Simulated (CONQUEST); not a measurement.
# TaSe2: molecular dynamics (part 1 of 2)

System: TaSe2 (P1, 6 atoms in the cell).
Method: Kohn-Sham DFT of a periodic cell, OLYP, PseudoDojo NC PBE, no spin polarisation (CONQUEST 1.3).

The structure derives from a Materials Project entry.

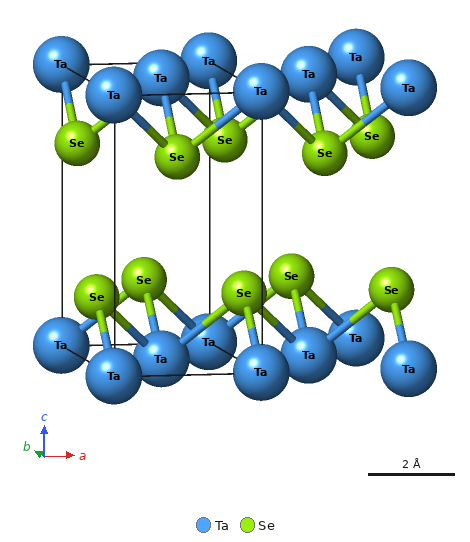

*The structure as given in the input (ball-and-stick view of the cell of the calculation, repeated 2 × 1 × 1, seen slightly off an axis).*

Near neighbours in the crystal (not all of them lie inside the picture): Ta has 6 Se at 2.57 to 2.62 Å; Se has 3 Ta at 2.57 to 2.62 Å.

## Input file
```
IO.Title TaSe2
IO.Coordinates coords.dat
IO.FractionalAtomicCoords T
IO.Iprint 2
IO.Iprint_init 1
General.NumberOfSpecies 2
General.PseudopotentialType hamann
General.DistanceUnits A
General.FunctionalType -110131
General.DifferentFunctional T
AtomMove.TypeOfRun md
Grid.GridCutoff 80
DM.SolutionMethod diagon
Diag.MPMesh T
Diag.GammaCentred T
Diag.MPMeshX 4
Diag.MPMeshY 2
Diag.MPMeshZ 2
Diag.kT 0.00183747
minE.SCTolerance 1e-5
SC.MaxIters 100
IO.AtomChargeOutput T
SC.AbsResidual T
AtomMove.NumSteps 15
AtomMove.WriteExtXYZ T
AtomMove.OutputFreq 1
AtomMove.WriteXSF F
AtomMove.IonTemperature 1000
AtomMove.Timestep 1
MD.Ensemble nvt
General.RNGSeed 720
MD.Thermostat svr
MD.tauT 100
%block ChemicalSpeciesLabel
1 180.950 Ta
2 78.960 Se
%endblock
```

Run as:
```bash
Conquest
```

## What the program printed
```
Simulation cell dimensions:     3.5098 A  x     6.0792 A  x     6.5996 A

      Atomic coordinates (A )
         Atom         X         Y         Z  Species
            1    3.2999    5.8595    0.0227        1
            2    6.6162    0.1154    0.0227        1
            3    3.2405    2.0710    9.4377        2
            4    6.5568    7.8151    9.4377        2
            5    3.3010    9.6257    3.0850        2
            6    6.6174    3.8817    3.0850        2

         Monkhorst-Pack mesh:   4 x   2 x   2 gamma-centred
        This calculation includes non-local pseudopotentials,
         with a maximum core radius of      7.79231071

    Job title: TaSe2
    Job to be run: NVT MD run for    15 steps
      Initial ion temperature:  1000.000K

    Ground state search:
      Support functions represented with PAO basis
      1:1 PAO to SF mapping
      Non-spin-polarised electrons
      Solving for the K matrix using diagonalisation
      Using Fermi-Dirac smearing

    Integration grid size:     32 x   48 x   60

    Integration grid spacing:  0.110 A  x 0.127 A  x 0.110 A

    Number of species:  2
    --------------------------------------------------------
    |   #  mass (au)  Charge (e)  SF Rad (A )  NSF  Label  |
    --------------------------------------------------------
    |   1    180.950      13.000        4.306   13  Ta     |
    |   2     78.960      16.000        3.546   14  Se     |
    --------------------------------------------------------
          SCF tolerance:                 0.00001000
          SCF iterations:               100

    LibXC version:  6. 2. 2
    Using the GGA functional Handy & Cohen OPTX 01
    Using the GGA functional Lee, Yang & Parr

           radial cut-off to be used is taken to be max PAO cut-off radius for this species:    7.792311

           greatest ang. mom. for making density from PAOs:  2

           radial cut-off to be used is taken to be max PAO cut-off radius for this species:    6.366323

           greatest ang. mom. for making density from PAOs:  2
    Minimum blocs/proc is     1440. Maximum blocs/proc is     1440
    set_atom_dens: In set_atomic_density, electrons :      90.000000000000
 matrix_size & matrix_size_padH =           82          82

    Screened ion int: energy:    -458.741042502254 Ha

    md_run: starting MD run with     15 steps
    init_md: MD ensemble is nvt
    init_vel: initial kinetic energy is    1000.000 K
    init_thermo: starting
    init_thermo: Thermostat type: svr
    init_thermo: Extended system: F
    init_thermo:Target temperature        T_ext =    1000.00
    init_thermo:Coupling time period      tau_T =     100.00
    init_baro:Barostat type:   none
    init_baro:Extended system: F
      PulayMixSC: Starting Pulay mixing, A_up =  0.500 A_dn =  0.500
      PulayMixSC: Spin non-polarised calculation.
          Harris-Foulkes Energy            :      -617.198993273921133 Ha
          Free Energy (E-TS)               :      -617.200988278181285 Ha
      PulayMixSC: Pulay iteration     1 residual:              0.31735E+01
          Harris-Foulkes Energy            :      -617.216662711957042 Ha
          Free Energy (E-TS)               :      -617.218230168921195 Ha
      PulayMixSC: Pulay iteration     2 residual:              0.39660E-01
          Harris-Foulkes Energy            :      -617.187523643983582 Ha
          Free Energy (E-TS)               :      -617.189559101348664 Ha
      PulayMixSC: Pulay iteration     3 residual:              0.20898E-01
          Harris-Foulkes Energy            :      -617.175458345813695 Ha
          Free Energy (E-TS)               :      -617.177809366718861 Ha
      PulayMixSC: Pulay iteration     4 residual:              0.50779E-02
          Harris-Foulkes Energy            :      -617.174922954809404 Ha
          Free Energy (E-TS)               :      -617.177234678859918 Ha
      PulayMixSC: Pulay iteration     5 residual:              0.90099E-03
          Harris-Foulkes Energy            :      -617.174904530962976 Ha
          Free Energy (E-TS)               :      -617.177227275023142 Ha
      PulayMixSC: Pulay iteration     6 residual:              0.24028E-03
          Harris-Foulkes Energy            :      -617.174907828930031 Ha
          Free Energy (E-TS)               :      -617.177226359542374 Ha
      PulayMixSC: Pulay iteration     7 residual:              0.12240E-03
          Harris-Foulkes Energy            :      -617.174910293251969 Ha
          Free Energy (E-TS)               :      -617.177226127020958 Ha
      PulayMixSC: Pulay iteration     8 residual:              0.24692E-04
          Harris-Foulkes Energy            :      -617.174909712729232 Ha
          Free Energy (E-TS)               :      -617.177225754341180 Ha
      PulayMixSC: Pulay iteration     9 residual:              0.15182E-04
          Harris-Foulkes Energy            :      -617.174909396276689 Ha
          Free Energy (E-TS)               :      -617.177225681679261 Ha
      PulayMixSC: Pulay iteration    10 residual:              0.97172E-05
      PulayMixSC: Reached SCF tolerance of  0.97172E-05 after     10 iterations
      | Number of electrons      =        90.000062
      | GS Energy as E-(1/2)TS   =      -617.176067538977918 Ha
      | Free Energy as E-TS      =      -617.177225681679261 Ha
      |* Harris-Foulkes energy   =      -617.174909396276689 Ha
      |* DFT total energy        =      -617.174909382101418 Ha

      force: Maximum force :        0.02158817(Ha/A ) on atom         3 in z direction
      force: Force Residual:        0.02023376 Ha/A
      force: Total stress:         -3.06424977    -4.78801735    -7.11840732 GPa
      force: Average pressure:      4.99022482 GPa

      get_E_and_F: Change in energy during last step of electronic optimisation:  0.31645E-06

    MD step:      0 KE:         0.02850089 Ha IntEnergy:        -617.17490940 Ha TotalEnergy:        -617.14640851 Ha
    Ionic temperature       :   1000.00000000 K
    write_md_data: starting

    md_run: iteration     1
    integrate_pt: first call
    update_pos_and_box: starting

    Screened ion int: energy:    -458.741638658950 Ha

      PulayMixSC: Starting Pulay mixing, A_up =  0.500 A_dn =  0.500
      PulayMixSC: Spin non-polarised calculation.
          Harris-Foulkes Energy            :      -617.174793789631053 Ha
          Free Energy (E-TS)               :      -617.177095947306270 Ha
[... 80 further cycles ...]
      PulayMixSC: Pulay iteration     3 residual:              0.91801E-04
          Harris-Foulkes Energy            :      -617.169618320583368 Ha
          Free Energy (E-TS)               :      -617.171723071840802 Ha
      PulayMixSC: Pulay iteration     4 residual:              0.82753E-04
          Harris-Foulkes Energy            :      -617.169619802452530 Ha
          Free Energy (E-TS)               :      -617.171722814760756 Ha
      PulayMixSC: Pulay iteration     5 residual:              0.28351E-04
          Harris-Foulkes Energy            :      -617.169619493287428 Ha
          Free Energy (E-TS)               :      -617.171722883371672 Ha
      PulayMixSC: Pulay iteration     6 residual:              0.95594E-05
      PulayMixSC: Reached SCF tolerance of  0.95594E-05 after      6 iterations
      | Number of electrons      =        90.000074
      | GS Energy as E-(1/2)TS   =      -617.170671188329607 Ha
      | Free Energy as E-TS      =      -617.171722883371672 Ha
      |* Harris-Foulkes energy   =      -617.169619493287428 Ha
      |* DFT total energy        =      -617.169619475524883 Ha

      force: Maximum force :        0.06182481(Ha/A ) on atom         5 in z direction
      force: Force Residual:        0.04155138 Ha/A
      force: Total stress:         -2.52552130    -5.47914180    -6.70627549 GPa
      force: Average pressure:      4.90364620 GPa

      get_E_and_F: Change in energy during last step of electronic optimisation:  0.30917E-06
    integrate_pt: second call

    MD step:     14 KE:         0.01411947 Ha IntEnergy:        -617.16961949 Ha TotalEnergy:        -617.15550002 Ha
    Ionic temperature       :    495.40472379 K
    Maximum force:               0.06182481 Ha/A
    Force Residual:              0.04155138 Ha/A
    Energy change:               0.00049668 Ha
    Conserved quantity H'   :   -617.14663092 Ha
    Components of conserved quantity
    Kinetic energy          :      0.01411947 Ha
    Potential energy        :   -617.16961949 Ha
    SVR energy              :      0.00830457 Ha

      Simulation cell dimensions:     3.5098 A  x     6.0792 A  x     6.5996 A

      Atomic coordinates (A )
         Atom         X         Y         Z  Species
            1    3.2698    5.8663    0.0449        1
            2    0.0060    0.0720    0.0963        1
            3    3.1802    2.0894    9.4601        2
            4    6.4799    7.9025    9.2735        2
            5    3.3396    9.5603    2.9773        2
            6    0.1009    3.9252    3.1151        2
    get_T_and_KE: KE:     0.014684 Ha
    get_T_and_KE: T:    515.211967 K
    get_P_and_stress:  P:     5.206728 GPa
    get_P_and_stress: PV:     0.000000 Ha
    write_md_data: starting

    md_run: iteration    15
    integrate_pt: first call
    update_pos_and_box: starting

    Screened ion int: energy:    -458.757282931941 Ha

      PulayMixSC: Starting Pulay mixing, A_up =  0.500 A_dn =  0.500
      PulayMixSC: Spin non-polarised calculation.
          Harris-Foulkes Energy            :      -617.169107855862080 Ha
          Free Energy (E-TS)               :      -617.171193161398151 Ha
      PulayMixSC: Pulay iteration     1 residual:              0.24299E-01
          Harris-Foulkes Energy            :      -617.169126383870662 Ha
          Free Energy (E-TS)               :      -617.171198480808016 Ha
      PulayMixSC: Pulay iteration     2 residual:              0.48834E-03
          Harris-Foulkes Energy            :      -617.169109122261716 Ha
          Free Energy (E-TS)               :      -617.171191666368486 Ha
      PulayMixSC: Pulay iteration     3 residual:              0.92561E-04
          Harris-Foulkes Energy            :      -617.169108561640201 Ha
          Free Energy (E-TS)               :      -617.171191585879910 Ha
      PulayMixSC: Pulay iteration     4 residual:              0.83361E-04
          Harris-Foulkes Energy            :      -617.169110015816614 Ha
          Free Energy (E-TS)               :      -617.171191463203854 Ha
      PulayMixSC: Pulay iteration     5 residual:              0.28649E-04
          Harris-Foulkes Energy            :      -617.169109500695754 Ha
          Free Energy (E-TS)               :      -617.171191274022476 Ha
      PulayMixSC: Pulay iteration     6 residual:              0.98165E-05
      PulayMixSC: Reached SCF tolerance of  0.98165E-05 after      6 iterations
      | Number of electrons      =        90.000072
      | GS Energy as E-(1/2)TS   =      -617.170150387359172 Ha
      | Free Energy as E-TS      =      -617.171191274022476 Ha
      |* Harris-Foulkes energy   =      -617.169109500695754 Ha
      |* DFT total energy        =      -617.169109481792702 Ha

      force: Maximum force :        0.06385555(Ha/A ) on atom         5 in z direction
      force: Force Residual:        0.04328430 Ha/A
      force: Total stress:         -2.52944897    -5.48776161    -6.68790696 GPa
      force: Average pressure:      4.90170585 GPa

      get_E_and_F: Change in energy during last step of electronic optimisation:  0.51512E-06
    integrate_pt: second call

    MD step:     15 KE:         0.01415215 Ha IntEnergy:        -617.16910950 Ha TotalEnergy:        -617.15495735 Ha
    Ionic temperature       :    496.55125614 K
    Maximum force:               0.06385555 Ha/A
    Force Residual:              0.04328430 Ha/A
    Energy change:               0.00050999 Ha
    Conserved quantity H'   :   -617.14665278 Ha
    Components of conserved quantity
    Kinetic energy          :      0.01415215 Ha
    Potential energy        :   -617.16910950 Ha
    SVR energy              :      0.00757074 Ha

      Simulation cell dimensions:     3.5098 A  x     6.0792 A  x     6.5996 A

      Atomic coordinates (A )
         Atom         X         Y         Z  Species
            1    3.2681    5.8665    0.0456        1
            2    0.0074    0.0693    0.1005        1
            3    3.1767    2.0902    9.4608        2
            4    6.4752    7.9078    9.2632        2
            5    3.3419    9.5568    2.9727        2
            6    0.1076    3.9284    3.1180        2
    get_T_and_KE: KE:     0.014886 Ha
    get_T_and_KE: T:    522.298757 K
    get_P_and_stress:  P:     5.208956 GPa
    get_P_and_stress: PV:     0.000000 Ha
    write_md_data: starting

    BIBLIOGRAPHY: Please consider citing the following references in the conquest.bib file

    CONQUEST:         Bowler2002pt, Miyazaki2004, Nakata2020
    Basis:            Bowler2019
    DM:               Bowler:2006xr
    Pseudopotentials: Hamann2013, Bowler2019
    MD:               Arita2014,
    XC references from LibXC:
      C. Lee, W. Yang, and R. G. Parr.,  Phys. Rev. B 37, 785 (1988)

    Warnings written to file Conquest_warnings; please check
```

## File coords.dat
```
    3.5098476790     0.0000000000     0.0000000000
    0.0000000000     6.0792345060     0.0000000000
    0.0000000000     0.0000000000     6.5995988500
6
  0.4975250000   0.5100490000   0.0018210000 1 T T T
  0.9975250000   0.0100490000   0.0018210000 1 T T T
  0.4885650000   0.1802770000   0.7567490000 2 T T T
  0.9885650000   0.6802770000   0.7567490000 2 T T T
  0.4976950000   0.8378860000   0.2473640000 2 T T T
  0.9976950000   0.3378860000   0.2473640000 2 T T T
```

## File coord_next.dat
```
      6.63265085538382060      0.00000000000000000      0.00000000000000000
      0.00000000000000000     11.48808826877291267      0.00000000000000000
      0.00000000000000000      0.00000000000000000     12.47143436438643782
       6
      0.49273005827586597      0.51066107696285223      0.00365578633868143     1  T  T  T
      0.00111768027361152      0.00603028995979248      0.00805954952395708     1  T  T  T
      0.47894227988401827      0.18194095596227350      0.75860093478512547     2  T  T  T
      0.97625550036488229      0.68834590110547633      0.74275291704239954     2  T  T  T
      0.50385760516781009      0.83188498958890600      0.23835758091613793     2  T  T  T
      0.01622525286895641      0.34195560393957741      0.25001218539218628     2  T  T  T
```
